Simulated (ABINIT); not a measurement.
# Positron calculation, with input and output: Ti (part 2 of 2)

Ti (P6/mmm, 3 atoms in the cell); Kohn-Sham DFT of a periodic cell, LDA, JTH PAW LDA v2.0, no spin polarisation (ABINIT 10.8.3); cutoff 353.75 eV, 5×5×6 k-mesh, fermi-dirac of 0.136 eV. The structure derives from a Materials Project entry.

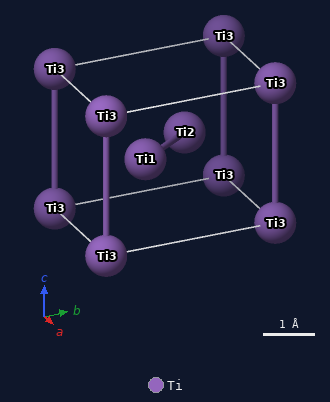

Figure 1. The structure as given in the input (ball-and-stick view of the cell of the calculation, seen slightly off an axis; atoms are numbered from 1 in the order of the input). An atom can appear more than once, as a periodic image.

Output, continued
```
 cartesian forces (eV/Angstrom) at end:
    1     -0.00000000000000    -0.00000000000000    -0.00000000000000
    2     -0.00000000000000    -0.00000000000000    -0.00000000000000
    3      0.00000000000000     0.00000000000000    -0.00000000000000
 frms,max,avg= 6.3019600E-29 1.3368476E-28   0.000E+00  0.000E+00  0.000E+00 e/A
 length scales=  1.889726125908  1.889726125908  1.889726125908 bohr
              =  1.000000000000  1.000000000000  1.000000000000 angstroms
 Fermi (or HOMO) energy (hartree) =   0.27913   Average Vxc (hartree)=  -0.41497
 Eigenvalues (hartree) for nkpt=  20  k points:
 kpt#   1, nband= 22, wtk=  0.00667, kpt=  0.0000  0.0000  0.0000 (reduced coord)
  -1.78536   -1.77686   -1.77054   -0.92690   -0.92690   -0.92447   -0.92447   -0.91276
  -0.90567   -0.90275   -0.90143   -0.90143    0.05868    0.20807    0.25575    0.25575
   0.25953    0.25953    0.27878    0.30476    0.32759    0.32766
      occupation numbers for kpt#   1
   2.00000    2.00000    2.00000    2.00000    2.00000    2.00000    2.00000    2.00000
   2.00000    2.00000    2.00000    2.00000    2.00000    2.00000    1.98158    1.98158
   1.96115    1.96115    1.03508    0.01178    0.00012    0.00012
 prteigrs : prtvol=0 or 1, do not print more k-points.

--- !EnergyTerms
iteration_state     : {dtset: 1, }
comment             : Components of total free energy in Hartree
kinetic             :  2.32737225209762E+01
hartree             :  3.41668887809482E+01
xc                  : -9.68676699140257E+00
Ewald energy        : -1.28112254649488E+02
psp_core            :  7.79576358094436E+00
local_psp           : -1.02923493629604E+02
PAW spherical_terms : -6.90828540106342E-01
internal            : -1.76176968927732E+02
'-kT*entropy'       : -7.95644066961483E-03
total_energy        : -1.76184925368401E+02
total_energy_eV     : -4.79423605491891E+03
...

--- !EnergyTermsDC
iteration_state     : {dtset: 1, }
comment             : '"Double-counting" decomposition of free energy'
band_energy         : -2.45037774607188E+01
Ewald energy        : -1.28112254649488E+02
psp_core            :  7.79576358094436E+00
xc_dc               : -3.29702567516839E+01
PAW spherical_terms :  1.61355650617319E+00
internal            : -1.76176968774773E+02
'-kT*entropy'       : -7.95644066961483E-03
total_energy_dc     : -1.76184925215443E+02
total_energy_dc_eV  : -4.79423605075669E+03
...

--- !EnergyTermsWithPAWCore
iteration_state     : {dtset: 1, }
comment             : 'Components of total free energy, including PAW core contributions'
Total energy        : -2.55600116867269E+03
Total energy DC     : -2.55600116851973E+03
Total energy (eV)   : -6.95523350459314E+04
Total energy DC (eV): -6.95523350417692E+04
...

 Cartesian components of stress tensor (hartree/bohr^3)
  sigma(1 1)=  2.57984232E-04  sigma(3 2)=  0.00000000E+00
  sigma(2 2)=  2.57984232E-04  sigma(3 1)=  0.00000000E+00
  sigma(3 3)=  2.43042949E-04  sigma(2 1)=  0.00000000E+00

-Cartesian components of stress tensor (GPa)         [Pressure= -7.4436E+00 GPa]
- sigma(1 1)=  7.59015816E+00  sigma(3 2)=  0.00000000E+00
- sigma(2 2)=  7.59015816E+00  sigma(3 1)=  0.00000000E+00
- sigma(3 3)=  7.15057043E+00  sigma(2 1)=  0.00000000E+00

================================================================================
== DATASET  2 ==================================================================

--- !DatasetInfo
iteration_state: {dtset: 2, }
dimensions: {natom: 3, nkpt: 1, mband: 1, nsppol: 1, nspinor: 1, nspden: 1, mpw: 386, }
cutoff_energies: {ecut:  13.0, pawecutdg:  26.0, }
electrons: {nelect:   1.00000000E+00, charge:   0.00000000E+00, occopt:   2.00000000E+00, tsmear:   1.00000000E-02, }
meta: {optdriver: 0, ionmov: 0, optcell: 0, iscf: 17, paral_kgb: 0, }
...

 mkfilename : getden/=0, take file _DEN from output of DATASET   1.

 Exchange-correlation functional for the present dataset will be:
  LDA: Perdew-Wang 92 LSD fit to Ceperley-Alder data - ixc=7
  J.P.Perdew and Y.Wang, PRB 45, 13244 (1992)

 Real(R)+Recip(G) space primitive vectors, cartesian coordinates (Bohr,Bohr^-1):
 R(1)=  8.6310875  0.0000000  0.0000000  G(1)=  0.1158603  0.0668919  0.0000000
 R(2)= -4.3155438  7.4747411  0.0000000  G(2)=  0.0000000  0.1337839  0.0000000
 R(3)=  0.0000000  0.0000000  5.3408276  G(3)=  0.0000000  0.0000000  0.1872369
 Unit cell volume ucvol=  3.4456427E+02 bohr^3
 Angles (23,13,12)=  9.00000000E+01  9.00000000E+01  1.20000000E+02 degrees

 Coarse grid specifications (used for wave-functions):

 getcut: wavevector=  0.0000  0.0000  0.0000  ngfft=  30  30  18
         ecut(hartree)=     13.000   => boxcut(ratio)=   2.07648

 Fine grid specifications (used for densities):

 getcut: wavevector=  0.0000  0.0000  0.0000  ngfft=  40  40  27
         ecut(hartree)=     26.000   => boxcut(ratio)=   2.01903

--- Pseudopotential description ------------------------------------------------
- pspini: atom type   1  psp file is ./Ti.LDA_PW-JTH.xml
 Pseudopotential format is: paw10
 basis_size (lnmax)=  6 (lmn_size= 18), orbitals=   0   0   1   1   2   2
 Spheres core radius: rc_sph= 2.30802695
 Shapefunction is BESSEL type: shapef(r,l)=aa(1,l)*jl(q(1,l)*r)+aa(2,l)*jl(q(2,l)*r)
 Radius for shape functions =  2.01037111
 Compensation charge density is not taken into account in XC energy/potential

--------------------------------------------------------------------------------

================================================================================

--- !BeginCycle
iteration_state: {dtset: 2, }
solver: {iscf: 17, nstep: 80, nline: 10, wfoptalg: 10, }
tolerances: {toldfe: 1.00E-07, }
...

     iter   Etot(hartree)      deltaE(h)  residm     nres2
 ETOT  1  -176.50182734759    -1.765E+02 2.678E-01 7.138E-02
 ETOT  2  -176.61803442841    -1.162E-01 1.716E-04 3.354E-02
 ETOT  3  -176.61803339962     1.029E-06 7.575E-10 1.075E-02
 ETOT  4  -176.61803054916     2.850E-06 3.008E-14 7.271E-05
 ETOT  5  -176.61803195135    -1.402E-06 8.730E-15 2.088E-06
 ETOT  6  -176.61803173064     2.207E-07 5.478E-17 3.311E-07
 ETOT  7  -176.61803170556     2.508E-08 4.388E-19 2.947E-08
 ETOT  8  -176.61803172496    -1.940E-08 4.580E-20 3.573E-09

 At SCF step    8, etot is converged :
  for the second time, diff in etot=  1.940E-08 < toldfe=  1.000E-07

--- !ResultsGS
iteration_state: {dtset: 2, }
comment   : Summary of ground state results
lattice_vectors:
- [  8.6310875,   0.0000000,   0.0000000, ]
- [ -4.3155438,   7.4747411,   0.0000000, ]
- [  0.0000000,   0.0000000,   5.3408276, ]
lattice_lengths: [   8.63109,    8.63109,    5.34083, ]
lattice_angles: [ 90.000,  90.000, 120.000, ] # degrees, (23, 13, 12)
lattice_volume:   3.4456427E+02
convergence: {deltae: -1.940E-08, res2:  3.573E-09, residm:  4.580E-20, diffor:  0.000E+00, }
etotal    :  -1.76618032E+02
entropy   :   0.00000000E+00
fermie    :  -4.33128884E-01
cartesian_stress_tensor: null
pressure_GPa: null
xred      :
- [  6.6667E-01,   3.3333E-01,   5.0000E-01, Ti]
- [  3.3333E-01,   6.6667E-01,   5.0000E-01, Ti]
- [  0.0000E+00,   0.0000E+00,   0.0000E+00, Ti]
cartesian_forces: null
force_length_stats: {min: null, max: null, mean: null, }
...

 Integrated electronic density in atomic spheres:
 ------------------------------------------------
 Atom  Sphere_radius  Integrated_density
    1        2.30803          0.08507002
    2        2.30803          0.08507002
    3        2.30803          0.09000827

--------------------------------------------------------------------------------
 Results for electron-positron annihilation:

 # Zero-positron density limit of Arponen and Pajanne fitted by Sterne & Kaiser
   + GGA corrections
   Ref.: P.A. Sterne and J.H. Kaiser, Phys. Rev. B 43, 13892 (1991)
         B. Barbiellini, M.J. Puska, T. Torsti and R.M. Nieminen, Phys. Rev. B 51, 7341 (1995)
 # Enhancement factor of Sterne & Kaiser
   Ref.: P.A. Sterne and J.H. Kaiser, Phys. Rev. B 43, 13892 (1991)

 Positron lifetime                         (ps)   =  1.47612170E+02
 Positron lifetime with IPM for core elec. (ps)   =  1.47995120E+02
 Annihilation rate                         (ns-1) =  6.77450919E+00
 Annihilation rate with IPM for core elec. (ns-1) =  6.75697955E+00

 Annihilation rate core/valence decomposition:
   Core    contribution to ann.rate          (ns-1) =  8.60890937E-02
   Valence contribution to ann.rate          (ns-1) =  6.68842010E+00
   Core    contribution to ann.rate with IPM (ns-1) =  5.76640791E-02
   Valence contribution to ann.rate with IPM (ns-1) =  6.69931547E+00

 Annihilation rate PAW decomposition:
   Plane-wave contribution to ann.rate          (ns-1) =  7.10829780E+00
   Plane-wave valence contribution to ann.rate  (ns-1) =  6.93227871E+00
   On-site core contribution to ann.rate        (ns-1) = -8.99299889E-02
   On-site valence contribution to ann.rate     (ns-1) = -2.43858617E-01
   Plane-wave contribution to ann.rate with IPM (ns-1) =  7.06701983E+00
   Plane-wave core contrb. to ann.rate with IPM (ns-1) =  1.02058696E-01

      (*) IPM=Independent particle Model

================================================================================

 ----iterations are completed or convergence reached----

 Mean square residual over all n,k,spin=   45.797E-21; max=  45.797E-21
 reduced coordinates (array xred) for    3 atoms
       0.666666666667      0.333333333333      0.500000000000
       0.333333333333      0.666666666667      0.500000000000
       0.000000000000      0.000000000000      0.000000000000
 rms dE/dt=  0.0000E+00; max dE/dt=  0.0000E+00; dE/dt below (all hartree)
    1       0.000000000000      0.000000000000      0.000000000000
    2       0.000000000000      0.000000000000      0.000000000000
    3       0.000000000000      0.000000000000      0.000000000000

 cartesian coordinates (angstrom) at end:
    1      2.28368741530000     1.31848754396667     1.41312213500000
    2     -0.00000000000000     2.63697508793333     1.41312213500000
    3      0.00000000000000     0.00000000000000     0.00000000000000
 length scales=  1.889726125908  1.889726125908  1.889726125908 bohr
              =  1.000000000000  1.000000000000  1.000000000000 angstroms
 Fermi (or HOMO) energy (hartree) =  -0.43313   Average Vxc (hartree)=  -0.32681
 Eigenvalues (hartree) for nkpt=   1  k points:
 kpt#   1, nband=  1, wtk=  1.00000, kpt=  0.0000  0.0000  0.0000 (reduced coord)
  -0.43313

--- !EnergyTerms
iteration_state     : {dtset: 2, }
comment             : Components of total free energy in Hartree
kinetic             :  5.68273999466583E-02
local_psp           : -6.46057958788649E-01
PAW spherical_terms :  4.97742793597273E-02
positronic          : -5.39456279482267E-01
electronic          : -1.76184925215443E+02
electron_positron_interaction:  1.06332298851414E-01
total_energy        : -1.76618049196074E+02
total_energy_eV     : -4.80602195468603E+03
...

--- !EnergyTermsDC
iteration_state     : {dtset: 2, }
comment             : '"Double-counting" decomposition of free energy'
band_energy         : -4.33128883716405E-01
PAW spherical_terms :  0.00000000000000E+00
electron_positron_dc: -1.06309924650614E-01
positronic          : -5.39438808367010E-01
electronic          : -1.76184925215443E+02
electron_positron_interaction:  1.06332298851414E-01
total_energy_dc     : -1.76618031724958E+02
total_energy_dc_eV  : -4.80602147927277E+03
...

== END DATASET(S) ==============================================================
================================================================================

 -outvars: echo values of variables after computation  --------
            acell      1.8897261259E+00  1.8897261259E+00  1.8897261259E+00 Bohr
           etotal1    -1.7618492522E+02
           etotal2    -1.7661803172E+02
            fcart1    -1.2998773375E-30 -7.5048453071E-31 -0.0000000000E+00
                      -1.2998773375E-30 -7.5048453071E-31 -0.0000000000E+00
                       2.5997546750E-30  1.5009690614E-30 -0.0000000000E+00
            fcart2     9.9999999999E+99  9.9999999999E+99  9.9999999999E+99
                       9.9999999999E+99  9.9999999999E+99  9.9999999999E+99
                       9.9999999999E+99  9.9999999999E+99  9.9999999999E+99
            rprim      4.5673748306E+00  0.0000000000E+00  0.0000000000E+00
                      -2.2836874153E+00  3.9554626319E+00  0.0000000000E+00
                       0.0000000000E+00  0.0000000000E+00  2.8262442700E+00
           strten1     2.5798423224E-04  2.5798423230E-04  2.4304294897E-04
                       0.0000000000E+00  0.0000000000E+00  0.0000000000E+00
           strten2     9.9999999999E+99  9.9999999999E+99  9.9999999999E+99
                       9.9999999999E+99  9.9999999999E+99  9.9999999999E+99
           xangst      2.2836874153E+00  1.3184875440E+00  1.4131221350E+00
                      -8.4513411650E-17  2.6369750879E+00  1.4131221350E+00
                       0.0000000000E+00  0.0000000000E+00  0.0000000000E+00
             xred      6.6666666667E-01  3.3333333333E-01  5.0000000000E-01
                       3.3333333333E-01  6.6666666667E-01  5.0000000000E-01
                       0.0000000000E+00  0.0000000000E+00  0.0000000000E+00
 Calculation completed.
```

The run was set up as follows.

Input
```
# Datasets
ndtset 2

# Pseudopotentials
pp_dirpath "./"
pseudos "Ti.LDA_PW-JTH.xml"

# Structure
acell 3*1.0 Angstrom
rprim
     4.5673748306     0.0000000000     0.0000000000
    -2.2836874153     3.9554626319     0.0000000000
     0.0000000000     0.0000000000     2.8262442700
ntypat 1
znucl 22
natom 3
typat 1 1 1
xred
            2/3            1/3            1/2
            1/3            2/3            1/2
            0.0            0.0            0.0

# Plane-wave basis
ecut 13.0
pawecutdg 26.0

# Exchange and correlation
ixc 7

# SCF cycle
nstep 80

# Output
iomode 3
prteig 0
prtebands 0
prtwf 0

# Dataset 1: electrons
kptopt1 1
ngkpt1 5 5 6
nshiftk1 1
shiftk1 0.0 0.0 0.0
nband1 22
occopt1 3
tsmear1 0.136 eV
tolvrs1 1.0e-10
prtden1 1

# Dataset 2: positron in the electrons' density
positron2 1
ixcpositron2 31
getden2 1
kptopt2 0
nkpt2 1
kpt2 0.0 0.0 0.0
nband2 1
occopt2 2
occ2 1.0
posocc2 1.0
toldfe2 1.0e-7
nline2 10
nnsclo2 2
optforces2 0
optstress2 0
prtden2 0
```

Command:
```bash
abinit run.abi > log 2>&1
```

Summary

```json
{"quantity": "outcome", "value": "converged"}
{"quantity": "space group (tolerance 0.01 Å)", "value": "P6/mmm (191)"}
{"quantity": "electrons treated", "value": "36"}
{"quantity": "free energy", "value": "−4794.2361 eV"}
{"quantity": "positron lifetime (one of the program's estimates)", "value": "147.6 ps"}
{"quantity": "Fermi energy", "value": "7.596 eV"}
{"quantity": "gap on the k-point mesh", "value": "none (metallic)"}
{"quantity": "pressure", "value": "−7.44 GPa"}
{"quantity": "largest force (length of the vector)", "value": "under 0.001 eV/Å"}
{"quantity": "hardware", "value": "1 thread of Intel Xeon (Sapphire Rapids), 64 GiB of memory available, shared host"}
```

Notes

Points of doubt noted for this run: PAW basis incomplete for positron. The cell is under a tension of 7.4 GPa at this level, so it is not at its equilibrium volume.
